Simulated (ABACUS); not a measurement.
# Run report: ScAs, single-point calculation at one volume of an equation of state (part 2 of 2)

ScAs (Fm-3m, 2 atoms in the cell); Kohn-Sham DFT of a periodic cell, PBE, PseudoDojo NC SR 0.4.1 PBE standard, no spin polarisation (ABACUS 3.10.1); cutoff 1360.57 eV, 8×8×8 k-mesh, fermi-dirac of 0.05 eV. The structure derives from an entry of the Crystallography Open Database. It belongs to a series of runs on one base structure; here: volume scaled by 1.04.

Geometry of the input (Å; fractional positions):
```
0.0000  2.7680  2.7680
2.7680  0.0000  2.7680
2.7680  2.7680  0.0000
As 0.5000  0.5000  0.5000
Sc 0.0000  0.0000  0.0000
```

## Log, continued
```
 LCAO ALGORITHM --------------- ION=   1  ELEC=   5--------------------------------

 Density error is 0.000123924414741
----------------------------------------------------------
     Energy           Rydberg                 eV
----------------------------------------------------------
 E_KohnSham     -309.1187333088      -4205.7761315415
 E_Harris       -309.1187140127      -4205.7758690048
 E_Fermi        0.7833276391         10.6577192928
----------------------------------------------------------

 LCAO ALGORITHM --------------- ION=   1  ELEC=   6--------------------------------

 Density error is 3.75830001775e-05
----------------------------------------------------------
     Energy           Rydberg                 eV
----------------------------------------------------------
 E_KohnSham     -309.1187334535      -4205.7761335102
 E_Harris       -309.1185929292      -4205.7742215800
 E_Fermi        0.7833349982         10.6578194188
----------------------------------------------------------

 LCAO ALGORITHM --------------- ION=   1  ELEC=   7--------------------------------

 Density error is 2.05041301018e-06
----------------------------------------------------------
     Energy           Rydberg                 eV
----------------------------------------------------------
 E_KohnSham     -309.1187334622      -4205.7761336296
 E_Harris       -309.1186724452      -4205.7753034498
 E_Fermi        0.7833367226         10.6578428803
----------------------------------------------------------

 LCAO ALGORITHM --------------- ION=   1  ELEC=   8--------------------------------

 Density error is 6.06485973178e-07
----------------------------------------------------------
     Energy           Rydberg                 eV
----------------------------------------------------------
 E_KohnSham     -309.1187334623      -4205.7761336304
 E_Harris       -309.1187413676      -4205.7762411876
 E_Fermi        0.7833377434         10.6578567693
----------------------------------------------------------

 LCAO ALGORITHM --------------- ION=   1  ELEC=   9--------------------------------

 Density error is 7.7275833186e-08
----------------------------------------------------------
     Energy           Rydberg                 eV
----------------------------------------------------------
 E_KohnSham     -309.1187334622      -4205.7761336295
 E_KS(sigma->0) -309.1186439343      -4205.7749155403
 E_Harris       -309.1187345708      -4205.7761487120
 E_band         -27.3819204785       -372.5501406903
 E_one_elec     -139.8628512894      -1902.9317160624
 E_Hartree      80.5562367390        1096.0238290867
 E_xc           -63.7961867437       -867.9916503863
 E_Ewald        -186.0157531123      -2530.8741600891
 E_entropy(-TS) -0.0001790557        -0.0024361784
 E_descf        0.0000000000         0.0000000000
 E_exx          0.0000000000         0.0000000000
 E_Fermi        0.7833376480         10.6578554701
----------------------------------------------------------

 charge density convergence is achieved
 final etot is -4205.7761336 eV
 EFERMI = 10.65785547 eV

 STATE ENERGY(eV) AND OCCUPATIONS    NSPIN == 1
 1/29 kpoint (Cartesian) = 0.0000 0.0000 0.0000 (1226 pws)
       1       -39.0467     0.00390625
       2       -23.9984     0.00390625
       3       -23.9984     0.00390625
       4       -23.9762     0.00390625
       5       -23.9762     0.00390625
       6       -23.9762     0.00390625
       7       -17.6365     0.00390625
       8       -17.6365     0.00390625
       9       -17.6365     0.00390625
      10      -0.772912     0.00390625
      11        11.5414    8.26483e-11
      12        11.5414    8.26483e-11
      13        11.5414    8.26483e-11
      14        11.6789    5.28680e-12
      15        11.6789    5.28680e-12
      16        11.6789    5.28680e-12
      17        12.0608    2.54665e-15

 2/29 kpoint (Cartesian) = 0.022580 0.022580 0.022580 (1202 pws)
       1       -39.0459      0.0312500
       2       -23.9987      0.0312500
       3       -23.9987      0.0312500
       4       -23.9761      0.0312500
       5       -23.9760      0.0312500
       6       -23.9760      0.0312500
       7       -17.6481      0.0312500
       8       -17.6369      0.0312500
       9       -17.6369      0.0312500
      10      -0.599967      0.0312500
      11        9.99522      0.0312499
      12        10.5161      0.0295167
      13        10.5161      0.0295167
      14        11.8956    5.54187e-13
      15        11.8956    5.54187e-13
      16        12.2373    5.97196e-16
      17        13.2213    1.69584e-24

 3/29 kpoint (Cartesian) = 0.045160 0.045160 0.045160 (1200 pws)
       1       -39.0438      0.0312500
       2       -23.9995      0.0312500
       3       -23.9995      0.0312500
       4       -23.9760      0.0312500
       5       -23.9756      0.0312500
       6       -23.9756      0.0312500
       7       -17.6761      0.0312500
       8       -17.6380      0.0312500
       9       -17.6380      0.0312500
      10      -0.127921      0.0312500
      11        8.11584      0.0312500
      12        9.59557      0.0312500
      13        9.59557      0.0312500
      14        12.3212    1.11411e-16
      15        12.3212    1.11411e-16
      16        12.5349    1.55241e-18
      17        14.6550    5.97698e-37

 4/29 kpoint (Cartesian) = 0.067740 0.067740 0.067740 (1194 pws)
       1       -39.0417      0.0312500
       2       -24.0002      0.0312500
       3       -24.0002      0.0312500
       4       -23.9759      0.0312500
       5       -23.9751      0.0312500
       6       -23.9751      0.0312500
       7       -17.7039      0.0312500
       8       -17.6393      0.0312500
       9       -17.6393      0.0312500
      10       0.465960      0.0312500
      11        6.61503      0.0312500
      12        9.01958      0.0312500
      13        9.01958      0.0312500
      14        12.8430    3.27134e-21
      15        12.8430    3.27134e-21
      16        13.0226    9.01907e-23
      17        15.6617    1.07692e-45

 5/29 kpoint (Cartesian) = 0.090320 0.090320 0.090320 (1202 pws)
       1       -39.0408      0.0156250
       2       -24.0006      0.0156250
       3       -24.0006      0.0156250
       4       -23.9758      0.0156250
       5       -23.9749      0.0156250
       6       -23.9749      0.0156250
       7       -17.7153      0.0156250
       8       -17.6399      0.0156250
       9       -17.6399      0.0156250
      10       0.775971      0.0156250
      11        5.99471      0.0156250
      12        8.82384      0.0156250
      13        8.82384      0.0156250
      14        13.1046    8.74888e-24
      15        13.1046    8.74888e-24
      16        13.5013    3.13196e-27
      17        14.8454    6.62550e-39

 6/29 kpoint (Cartesian) = 0.0000 0.0000 0.045160 (1208 pws)
       1       -39.0456      0.0234375
       2       -23.9992      0.0234375
       3       -23.9983      0.0234375
       4       -23.9763      0.0234375
       5       -23.9758      0.0234375
       6       -23.9758      0.0234375
       7       -17.6455      0.0234375
       8       -17.6404      0.0234375
       9       -17.6404      0.0234375
      10      -0.548590      0.0234375
      11        9.56337      0.0234375
      12        10.6439      0.0133445
      13        10.6439      0.0133445
      14        11.4227    5.32919e-09
      15        12.1451    2.83040e-15
      16        12.7448    1.74996e-20
      17        12.7448    1.74996e-20

[... levels at 23 further k points ...]

 correction force for each atom along direction 1 is 2.22204e-14
 correction force for each atom along direction 2 is 6.51651e-14
 correction force for each atom along direction 3 is 1.61094e-14
------------------------------------------------------------------------------------------
 TOTAL-FORCE (eV/Angstrom)
------------------------------------------------------------------------------------------
                       As1         0.0000000000         0.0000000000         0.0000000000
                       Sc1         0.0000000000         0.0000000000         0.0000000000
------------------------------------------------------------------------------------------

----------------------------------------------------------------
 TOTAL-STRESS (KBAR)
----------------------------------------------------------------
       -17.9162857453         0.0000000000         0.0000000000
        -0.0000000000       -17.9162857453         0.0000000000
         0.0000000000        -0.0000000000       -17.9162857453
----------------------------------------------------------------
 TOTAL-PRESSURE: -17.916286 KBAR

 --------------------------------------------
 !FINAL_ETOT_IS -4205.7761336294533976 eV
 --------------------------------------------
```

## Standard output
```
ABACUS Local thread limit: 90
v3.10.1

               Atomic-orbital Based Ab-initio Computation at UStc

%%%%%%%%%%%%%%%%%%%%%%%%%%%%%%%%%%%%%%%%%%%%%%%%%%%%%%%%%%%%%%%%%%%%%%%%%%%%%%%%%%%%%%%%%%%%%%%%%%%%%%%%%
 Warning: the number of valence electrons in pseudopotential > 5 for As: [Ar] 3d10 4s2 4p3
 Warning: the number of valence electrons in pseudopotential > 3 for Sc: [Ar] 3d1 4s2
 Pseudopotentials with additional electrons can yield (more) accurate outcomes, but may be less efficient.
 If you're confident that your chosen pseudopotential is appropriate, you can safely ignore this warning.
%%%%%%%%%%%%%%%%%%%%%%%%%%%%%%%%%%%%%%%%%%%%%%%%%%%%%%%%%%%%%%%%%%%%%%%%%%%%%%%%%%%%%%%%%%%%%%%%%%%%%%%%%

 UNIFORM GRID DIM        : 48 * 48 * 48
 UNIFORM GRID DIM(BIG)   : 12 * 12 * 12
 ---------------------------------------------------------
 Self-consistent calculations for electrons
 ---------------------------------------------------------
 SPIN    KPOINTS         PROCESSORS  THREADS     NBASE
 1       29              4           4           44
 ---------------------------------------------------------
 Use Systematically Improvable Atomic bases
 ---------------------------------------------------------
 ELEMENT ORBITALS        NBASE       NATOM       XC
 As      2s2p2d-7au      18          1
 Sc      3s2p2d1f-8au    26          1
 ---------------------------------------------------------
 Initial plane wave basis and FFT box
 ---------------------------------------------------------
 -------------------------------------------
 SELF-CONSISTENT :
 -------------------------------------------
 START CHARGE      : atomic
 ITER       ETOT/eV          EDIFF/eV         DRHO
 GE1     -4.20531572e+03   0.00000000e+00   4.9686e-02
 GE2     -4.20555499e+03  -2.39264571e-01   2.7519e-02
 GE3     -4.20577149e+03  -2.16507557e-01   8.3746e-03
 GE4     -4.20577597e+03  -4.47409706e-03   1.2126e-03
 GE5     -4.20577613e+03  -1.64366105e-04   1.2392e-04
 GE6     -4.20577613e+03  -1.96869940e-06   3.7583e-05
 GE7     -4.20577613e+03  -1.19432202e-07   2.0504e-06
 GE8     -4.20577613e+03  -8.37586125e-10   6.0649e-07
 GE9     -4.20577613e+03   9.74476932e-10   7.7276e-08
----------------------------------------------------------------
 TOTAL-STRESS (KBAR)
----------------------------------------------------------------
       -17.9162857453         0.0000000000         0.0000000000
        -0.0000000000       -17.9162857453         0.0000000000
         0.0000000000        -0.0000000000       -17.9162857453
----------------------------------------------------------------
 TOTAL-PRESSURE: -17.916286 KBAR
```

## File mulliken.txt
```
 0
CALCULATE THE MULLIkEN ANALYSIS FOR EACH ATOM
 Total charge:	26
Decomposed Mulliken populations
0                             Zeta of As              Spin 1
s                                      0              1.8494
s                                      1              0.0107
SUM OVER M+Zeta                                       1.8601

pz                                     0              1.1022
px                                     0              1.1509
py                                     0              1.1038
SUM OVER M                                            3.3570
pz                                     1             -0.0454
px                                     1             -0.0081
py                                     1             -0.0151
SUM OVER M                                           -0.0685
SUM OVER M+Zeta                                       3.2884

dz^2                                   0              1.9996
dxz                                    0              2.0000
dyz                                    0              2.0000
dx^2-y^2                               0              1.9996
dxy                                    0              2.0000
SUM OVER M                                            9.9992
dz^2                                   1              0.0157
dxz                                    1              0.0187
dyz                                    1              0.0152
dx^2-y^2                               1              0.0098
dxy                                    1              0.0440
SUM OVER M                                            0.1033
SUM OVER M+Zeta                                      10.1025

SUM OVER M+Zeta+L                                    15.2511

Total Charge on atom:                 As             15.2511


1                             Zeta of Sc              Spin 1
s                                      0              2.0012
s                                      1              0.5158
s                                      2             -0.0199
SUM OVER M+Zeta                                       2.4971

pz                                     0              1.9988
px                                     0              2.0027
py                                     0              1.9990
SUM OVER M                                            6.0005
pz                                     1              0.2098
px                                     1              0.1445
py                                     1              0.1266
SUM OVER M                                            0.4809
SUM OVER M+Zeta                                       6.4813

dz^2                                   0              0.5130
dxz                                    0              0.1756
dyz                                    0              0.1784
dx^2-y^2                               0              0.4367
dxy                                    0              0.2739
SUM OVER M                                            1.5776
dz^2                                   1             -0.0325
dxz                                    1              0.0350
dyz                                    1              0.0432
dx^2-y^2                               1             -0.0035
dxy                                    1              0.0438
SUM OVER M                                            0.0860
SUM OVER M+Zeta                                       1.6636

fz^3                                   0              0.0200
fxz^2                                  0              0.0073
fyz^2                                  0              0.0109
fzx^2-zy^2                             0              0.0035
fxyz                                   0              0.0035
fx^3-3*xy^2                            0              0.0286
f3yx^2-y^3                             0              0.0330
SUM OVER M                                            0.1069
SUM OVER M+Zeta                                       0.1069

SUM OVER M+Zeta+L                                    10.7489

Total Charge on atom:                 Sc             10.7489
```

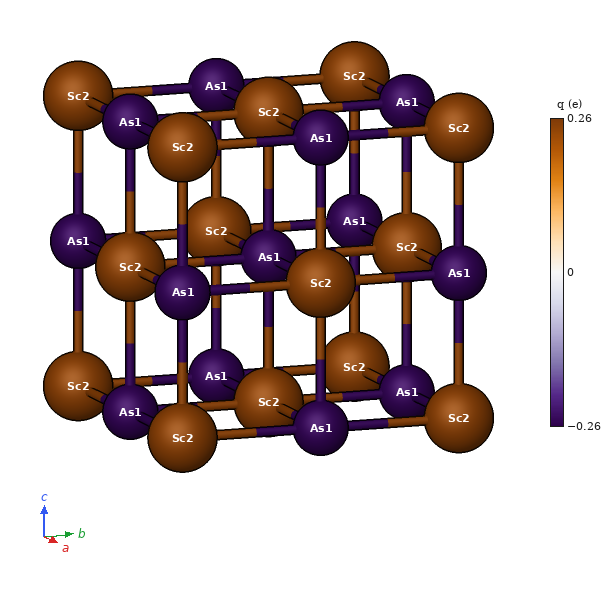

**Figure 1.** Mulliken charges, as the colour of each atom (ball-and-stick view of the cell 4 times as large as that of the calculation, set on its symmetry axes, seen slightly off an axis; atoms are numbered from 1 in the order of the input). By element: As −0.25 and Sc +0.25 e.

## Summary

```csv
quantity,value
outcome,converged
space group (tolerance 0.01 Å),Fm-3m (225)
electrons treated,26
free energy,−4205.7761 eV
Fermi energy,10.658 eV
gap on the k-point mesh,none (metallic)
pressure,−1.79 GPa
largest force (length of the vector),under 0.001 eV/Å
hardware,"4 threads of AMD EPYC (Zen 4), 24 GiB of memory available, shared host"
```

## Remarks

Points of doubt noted for this run: home made orbitals.
